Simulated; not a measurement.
## Rh: 5 runs along one coordinate

System: Rh (2 atoms in the cell).
Method: DFT PBE, scalar-relativistic, plane waves, PAW, no spin polarisation.

The 5 runs differ only in the geometry, by a shift of atoms along one path in a fixed cell. The shift s is measured from run 3: Rh1 moves along the Cartesian direction (−1.00, 0.00, 0.00), and Rh2 with it in fixed proportion. The structure derives from an entry of the Crystallography Open Database.

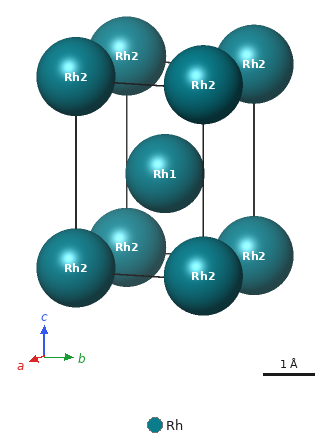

Figure 1. The structure of run 3 (spheres-only view of the cell of the calculation, seen slightly off an axis; atoms are numbered from 1 in the order of the input).

### Input of run 3
```yaml
crystal:
  lattice:
    - [0.0, -1.90155, -1.90155]
    - [0.0, 1.90155, -1.90155]
    - [3.8031, 0.0, 0.0]
  atoms:
    - { symbol: Rh, position: [0.5, 0.5, 0.4802792459] }
    - { symbol: Rh, position: [0.0, 0.0, 0.0197207541] }
basis:
  ecutwfc: 420
kpoints:
  mp_grid: { grid: [18, 18, 12] }
hamiltonian:
  xc: pbe
scf:
  occupations: { method: gaussian, width: 0.15 }
output:
  forces: true
  stress: true
  eigenvalues: true
```

Command:
```bash
dft run input.yaml --threads 2 --pin off --max-ram 5120MiB --backend cpu --events-out ev --progress --plain --runs-dir out
```

Run 2 differs from it as follows:
```diff
-    - { symbol: Rh, position: [0.5, 0.5, 0.4802792459] }
-    - { symbol: Rh, position: [0.0, 0.0, 0.0197207541] }
+    - { symbol: Rh, position: [0.5, 0.5, 0.4901396229] }
+    - { symbol: Rh, position: [0.0, 0.0, 0.0098603771] }
```

### Results, with one run withheld

| run | shift s of Rh1 (Å) | free energy per atom, from the lowest run given (meV) | pressure (GPa) | force along the path (eV/Å) |
| --- | --- | --- | --- | --- |
| 1 | −0.2250 | 192.16 | 19.14 | 7.092 |
| 2 | −0.0375 | ? | ? | ? |
| 3 | 0.0000 | 0.00 | 9.08 | −3.281 |
| 4 | 0.0375 | 78.37 | 13.26 | −5.093 |
| 5 | 0.1125 | 345.65 | 26.83 | −9.293 |

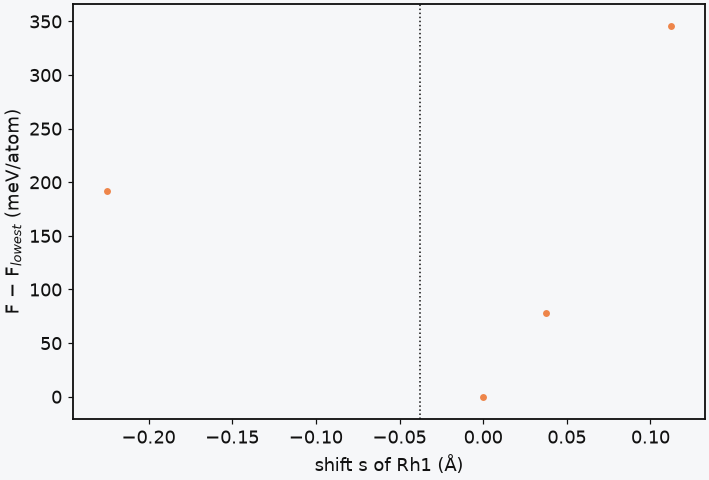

Figure 2. Free energy per atom of the runs given; the dotted line marks run 2.

What should run 2 give?

A quadratic polynomial in the coordinate, fitted to the 4 runs given, misses them by at most 2.47 meV per atom. With x = s + 0.0187, it reads F = −30.894 + 1330.9 x + 11694 x² (meV per atom). At run 2 it gives −51.78 meV per atom, and the run itself gives −45.29. The slope of the fit gives a force −dF/ds of −1.782 eV/Å along the path (summed over the atoms that move), and the printed forces give −1.575 eV/Å. The fit has its minimum at s = −0.0756 Å. So low a polynomial doesn't follow these energies more closely.

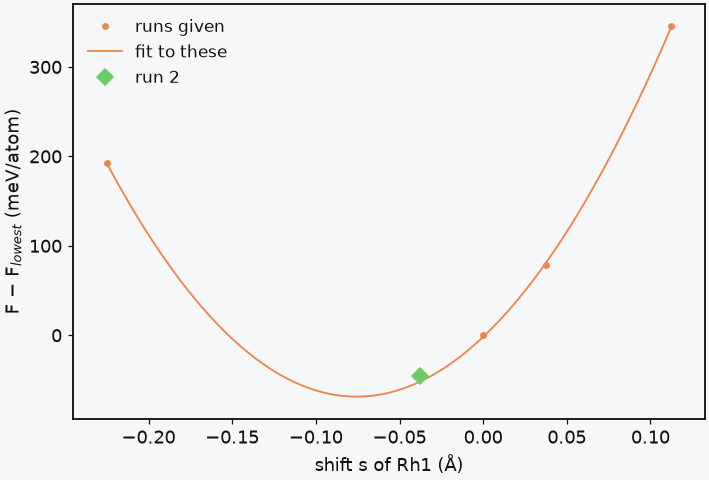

Figure 3. The fit and the withheld run.

### Output, shortened to warnings, some set-up lines, iterations and results (run 2)
```
Basis set: ecut = 420 eV, 537 PW (Γ), exchange–correlation on 36×36×54 points (8 copies of the dense FFT grid, shifted against one another)
Symmetry: 16 space group operations
k-points: 385 of 3888
Initial density: superposition of atomic densities (neutral atoms: chi_scale 0, normalization atom), corrected by the library's trained network
[...]
SCF iter   1: F=—  HF=-12805.751545 eV  |F-HF|=—  |Δ(HF+E_count)|=         —  Δρ=3.00e-3  dr2=8.11e-4  ethr=1.77e-3  ⟨swp⟩=4.6  Hψ=30577  notcnv=0
SCF iter   2: F=—  HF=-12805.753351 eV  |F-HF|=—  |Δ(HF+E_count)|=   1.81e-3  Δρ=1.68e-3  dr2=2.40e-4  ethr=2.38e-6  ⟨swp⟩=3.2  Hψ=20151  notcnv=0
SCF iter   3: F=—  HF=-12805.753517 eV  |F-HF|=—  |Δ(HF+E_count)|=   1.66e-4  Δρ=3.80e-4  dr2=3.63e-5  ethr=7.06e-7  ⟨swp⟩=2.0  Hψ=11503  notcnv=0
SCF iter   4: F=—  HF=-12805.753397 eV  |F-HF|=—  |Δ(HF+E_count)|=   1.20e-4  Δρ=1.19e-4  dr2=4.41e-6  ethr=1.07e-7  ⟨swp⟩=2.0  Hψ=11461  notcnv=0
SCF iter   5: F=—  HF=-12805.753395 eV  |F-HF|=—  |Δ(HF+E_count)|=   1.76e-6  Δρ=6.65e-5  dr2=4.56e-7  ethr=1.30e-8  ⟨swp⟩=2.0  Hψ=11521  notcnv=0
SCF iter   6: F=-12805.753394 eV  HF=-12805.753394 eV  |F-HF|=5.17e-8  |Δ(HF+E_count)|=   5.31e-7  Δρ=1.58e-5  dr2=6.13e-8  ethr=2.94e-10  ⟨swp⟩=5.1  Hψ=35702  notcnv=0
SCF 1 converged in 6 iterations: F = -12805.753394 eV  dr2 = 6.13e-8
SCF converged after 6 iterations
Free energy (F): -12805.753394 eV
Harris-Foulkes:  -12805.753394 eV  (|F-HF|=5.17e-8)
Internal energy: -12805.725024 eV  (E = F + TS)
E sigma→0 (E₀):  -12805.739209 eV
Entropy (-TS):   -0.028370 eV (-14.185 meV/atom)
Fermi energy:    22.397491 eV
--- Per-component energies (eV) ---
  E_band       = -170.756528
  E_kinetic    = 1147.240860
  E_local      = -3134.231124  (includes V_loc(G=0)·N_el)
  E_nonlocal   = 709.055462
  E_hartree    = 1103.441008
  E_xc         = -444.157464
  E_vxc        = -557.635267  (∫ρ·V_xc dr)
  E_paw        = -7173.767740  (= ΣΔE_a)
  E_vpaw       = -542.080392  (= ΣTr[D̂ρ^β])
  E_aug_tail   = 0.001712  (compensation charges beyond the density's cutoff)
  E_ewald      = -5013.307738
  E_smearing   = -0.028370  (= −TS)
  E_closure    = 0.000000  (closes the sum)
  Σ components = -12805.753394   (vs F -12805.753394, Δ=0.00e0)
--- Forces (eV/Å), atoms counted from 1 ---
  atom   1  Rh     0.78773122     0.00000000     0.00000000
  atom   2  Rh    -0.78773122    -0.00000000     0.00000000
  max |Σ_I F_I| component: 3.47e-18 eV/Å
--- Stress (GPa, compression-positive) ---
        6.609168      -0.000000       0.000000
       -0.000000       6.613889      -0.000000
        0.000000       0.000000       6.613889
  P = ⅓ Tr σ = 6.6123 GPa (66.123 kbar)
```

Run times: 5 timed runs behind this (PBE single point; inputs of 2 atoms) took 4.9 to 6.6 s of wall time each (median 5.7 s), on 2 threads of Intel Xeon Platinum 8488C (Sapphire Rapids). The hosts were shared, and the program was a development build.
